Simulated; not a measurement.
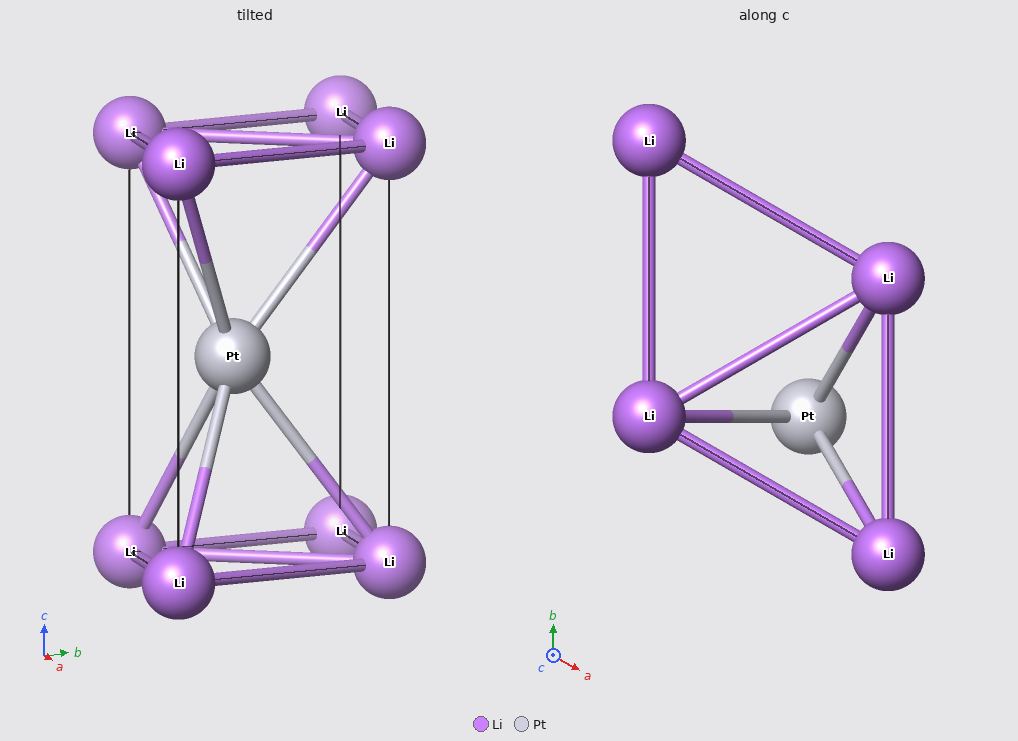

Ball-and-stick drawing of the structure, looking slightly off an axis and along the c axis. Thin lines show the conventional unit cell, with boundary atoms drawn in all their periodic places. Cell: a = 2.74 Å, b = 2.74 Å, c = 4.19 Å, α = 90.00°, β = 90.00°, γ = 120.00°.

Provenance: a structure as deposited in the Crystallography Open Database. Earlier steps of the study may have refined or changed the cell and positions. An electronic-structure calculation with the program was run on it.

Caption:

The solid is LiPt. The structure has P-6m2 (No. 187) symmetry and a primitive hexagonal lattice. It has 2 atoms to the cell (1 Li, 1 Pt). Each Li atom is coordinated by six Li and six Pt in an anticuboctahedral arrangement (about 2.7 Å to Li, 2.6 Å to Pt). Pt bonds to six Li and six Pt in an anticuboctahedral arrangement (about 2.6 Å to Li, 2.7 Å to Pt). The bonds build a three-dimensional framework.

The numbers come from an electronic-structure code, DFT r2SCAN, scalar-relativistic, plane waves, PAW, using 500 eV cutoff, k-mesh 18×18×10, Gaussian smearing of 0.1 eV, no spin polarisation.

Is it conducting or gapped at this level?

A metal: bands cross the Fermi level.

List the Bader charges.

Li +0.86 e; Pt -0.86 e.

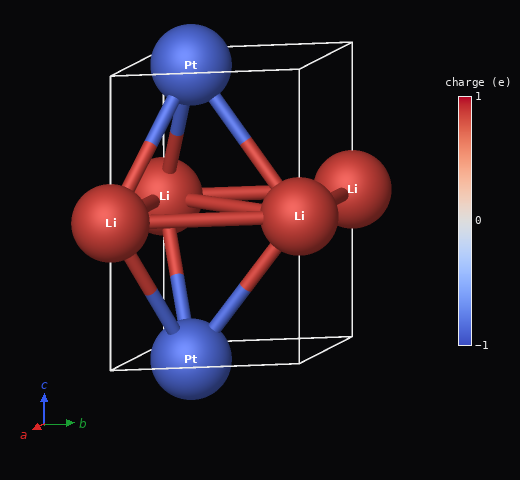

The atoms coloured by those charges. The run's cell of 2 atoms is drawn, so axes and origin can differ from the first picture.

Is the structure in equilibrium?

Yes. All forces vanish to within 0.01 eV/Å. The pressure is 0.0 GPa, close to zero.

The r2SCAN single point behind this (2 atoms in its input) took 2.1 min on one thread of Arm Neoverse N1, with a peak memory of 0.49 GiB. Launch command: `dft run input.yaml --threads 1 --pin off --max-ram 2560MiB --backend cpu --events-out ev --progress --plain --runs-dir out`. The host was shared, and the program was a development build.
